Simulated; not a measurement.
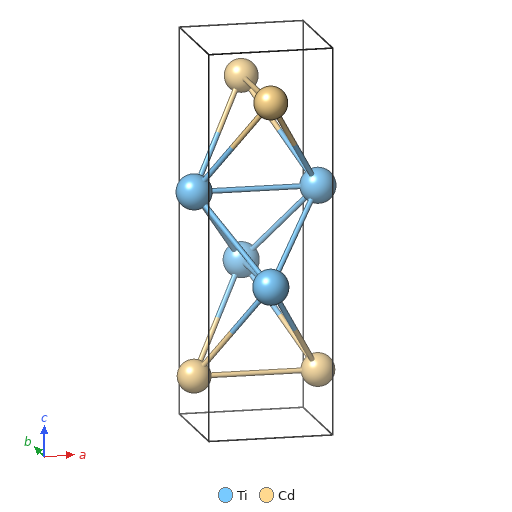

System: TiCd, space group P4/nmm (No. 129). The picture shows the conventional cell.

Starting cell:
```yaml
crystal:
  lattice:
    - [2.85730, 0.00000, 0.00000]
    - [0.00000, 2.85730, 0.00000]
    - [0.00000, 0.00000, 8.90840]
  atoms:
    - { symbol: Ti, position: [0.00000, 0.50000, 0.60970] }
    - { symbol: Ti, position: [0.50000, 0.00000, 0.39030] }
    - { symbol: Cd, position: [0.00000, 0.50000, 0.13340] }
    - { symbol: Cd, position: [0.50000, 0.00000, 0.86660] }
```

Calculation: volume, enthalpy and cell of a crystal along a series of hydrostatic pressures at zero temperature, keeping its symmetry; changes are against the given cell; the k mesh follows the cell and the gap; plane waves with PAW datasets, Γ-centred k mesh. Level: PBEsol, no spin polarisation.

wave cutoff 420 eV; occupations Gaussian; k mesh at zero pressure 14×14×6; smearing width at zero pressure 0.1 eV.

The change of b equals the change of a.

Describe the result: the volume change and change of a against applied pressure. The applied pressure takes the values −1, 0, 1, 4, 12, 25, 50, 90 GPa.

The volume change falls from 1.11 % at applied pressure −1 GPa to −31.92 % at 90 GPa. The change of a falls from 0.34 % at applied pressure −1 GPa to −11.81 % at 90 GPa. The solid is metallic at every point.

```csv
applied pressure (GPa),volume change (%),change of a (%)
-1,1.11,0.34
0,0.00,0.00
1,-1.01,-0.33
4,-3.75,-1.18
12,-9.41,-3.07
25,-15.86,-5.28
50,-23.91,-8.42
90,-31.92,-11.81
```

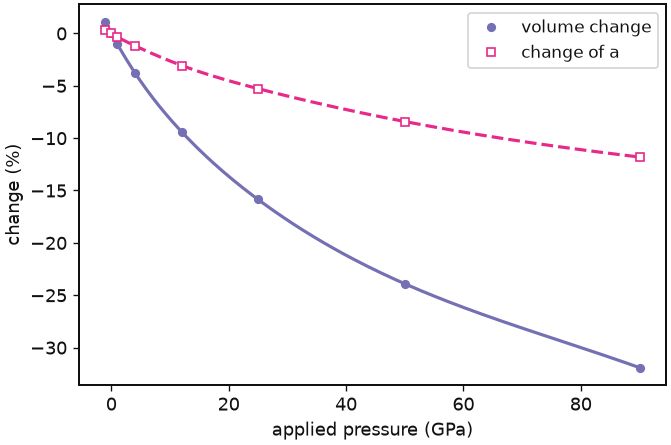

Keep in mind: far from the equilibrium volume.

Run times: 8 timed runs behind this (inputs of 4 atoms) needed 81 s to 2.5 min of wall time each (median 1.9 min), on one thread of Arm Neoverse V1. Among them: PBEsol cell relaxation, 2.2 min. Launch command of the longest: `dft run input.yaml --threads 1 --pin off --max-ram 2560MiB --backend cpu --events-out ev --progress --plain --runs-dir out`. The hosts were shared, so the times are rough. The program was a development build.
